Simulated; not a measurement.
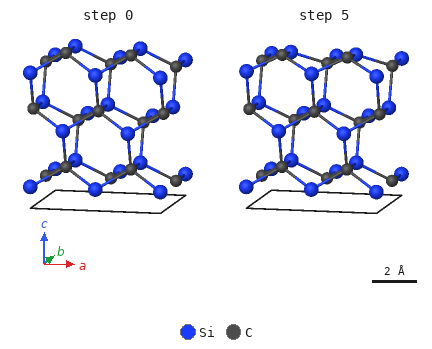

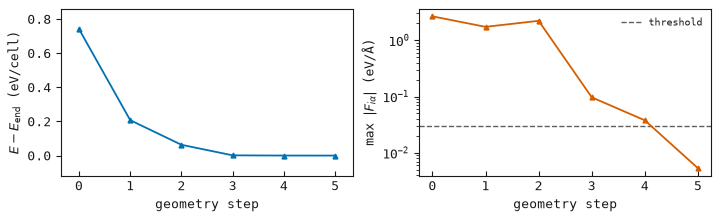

First and last geometry of a constrained relaxation of a slab of composition SiC (cut from the P6_3mc phase), with the history of the run. A ball-and-stick model of the 2 × 1 repeat of the cell, outlined in the plane, without the vacuum, seen slightly off an axis.

Case: clean slab, lower half held. The slab is the (1 0 0) face of SiC. 6 atoms are held fixed.

The calculation used an electronic-structure code, DFT r2SCAN, scalar-relativistic, plane waves, PAW.

Input file:
```yaml
crystal:
  lattice:
    - [3.0751950082, 0.0, 0.0]
    - [0.0, 5.0481668524, 0.0]
    - [0.0, 0.0, 23.2141263304]
  atoms:
    - { symbol: Si, position: [0.0, 0.9953971171, 0.3661563601] }
    - { symbol: C, position: [0.0, 0.6196028829, 0.3661563601] }
    - { symbol: Si, position: [0.5, 0.4953971171, 0.4043974001] }
    - { symbol: C, position: [0.5, 0.1196028829, 0.4043974001] }
    - { symbol: Si, position: [0.5, 0.9953971171, 0.48087948] }
    - { symbol: C, position: [0.5, 0.6196028829, 0.48087948] }
    - { symbol: Si, position: [0.0, 0.4953971171, 0.51912052] }
    - { symbol: C, position: [0.0, 0.1196028829, 0.51912052] }
    - { symbol: Si, position: [0.0, 0.9953971171, 0.5956025999] }
    - { symbol: C, position: [0.0, 0.6196028829, 0.5956025999] }
    - { symbol: Si, position: [0.5, 0.4953971171, 0.6338436399] }
    - { symbol: C, position: [0.5, 0.1196028829, 0.6338436399] }
basis:
  ecutwfc: 500
kpoints:
  mp_grid: { grid: [9, 5, 1] }
hamiltonian:
  xc: r2scan
scf:
  occupations: { method: gaussian, width: 0.05 }
output:
  forces: true
  eigenvalues: true
  write_density: true
  write_potential: true
  elf: true
  volumetric_format: npy
relax:
  adjacent_minimum: "off"
  f_tol: 0.03
  max_steps: 70
  constraints: [{ sites: [0, 1, 2, 3, 4, 5] }]
efield:
  axis: 3
  dipole_correction: true
  ramp_width: 0.04
```

Launched with:
```bash
dft run input.yaml --threads 4 --pin off --max-ram 10240MiB --backend cpu --events-out ev --progress --plain --runs-dir out
```

Question: Did the run converge, and what did it change?

Answer: It converged. The largest move is that of Si11, 0.28 Å at 23° to the normal (−c side). By element the largest moves are Si 0.28 Å, C 0.12 Å. The cell stays as it was. Among the contacts that change: Si11–C12 1.897 → 1.727 Å, Si7–C10 1.883 → 1.969 Å, Si9–C12 1.883 → 1.815 Å, C8–Si9 1.883 → 1.946 Å. Among the angles between lasting bonds that change: Si7–C10–Si11 109.5° → 98.5°, C10–Si11–C12 109.5° → 117.6°, C12–Si9–C12 109.5° → 115.8°. The energy falls by 0.742 eV per cell of the calculation in 5 geometry steps. Largest force component left free by the constraints: 2.7 eV/Å at the start, 0.0053 eV/Å at the end.

```csv
step,"E − E(0), meV/atom","largest force component, eV/Å"
0,0.00,2.6643
1,-44.54,1.7335
2,-56.57,2.2181
3,-61.72,0.0969
4,-61.82,0.0378
5,-61.83,0.0053
```

A run of the r2SCAN relaxation behind this (12 atoms in its input) took 1.8 min of wall time on 4 threads of Arm Neoverse V1, with a peak memory of 1.4 GiB. The host was shared, and the program was a development build.
